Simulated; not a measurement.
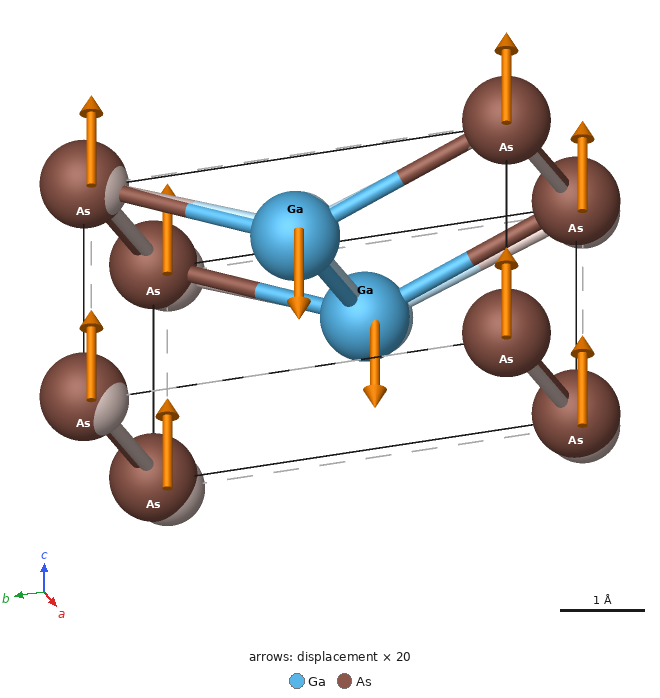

A symmetric starting cell of GaAs, drawn pale, and a changed version of it, drawn solid. The orange arrows show how the atoms are displaced (without the part that the change of the cell carries along), magnified 20 times. Besides, the cell is strained by +1.8 % along b, −0.9 % along c, −8.6 % along a (volume −7.8 %). Style: ball-and-stick. Shown: the cell of the calculation, from a free direction.

Method: DFT PBEsol, scalar-relativistic, plane waves, PAW. Set-up: plane-wave cutoff 420 eV; k-point mesh 16 × 8 × 14; occupations gaussian; smearing width 0.1 eV; no spin polarisation.

### How are the atoms displaced, and what does the calculation give?

Atoms are displaced by 0.06 Å relative to the cell: As 0.06 Å along +c, Ga 0.06 Å along −c. No relaxation follows. The starting cell wasn't computed here and needn't be at equilibrium, so the pressure needn't be due to the change alone. The pressure is 4.4 GPa (not all of it need come from the change, since the unchanged cell can be under pressure at this level too). The principal stresses (compression positive) are 19.1 GPa along a, −2.3 GPa along c, −3.6 GPa along b. The largest forces, 0.052 eV/Å, act on Ga and As; on the Ga atom it points along +c. The forces point straight back along the displacements (cosine −1.00). Near-neighbour distances before and after: Ga–Ga 2.675 → 2.446 Å, As–As 2.675 → 2.446 Å, As–Ga 2.815 → 2.899 Å, Ga–Ga 2.822 → 2.797 Å. The space group stays Pmm2 (No. 25).

The PBEsol single point behind this (2 atoms in its input) needed 14 s on one thread (processor not recorded). The program was a development build.
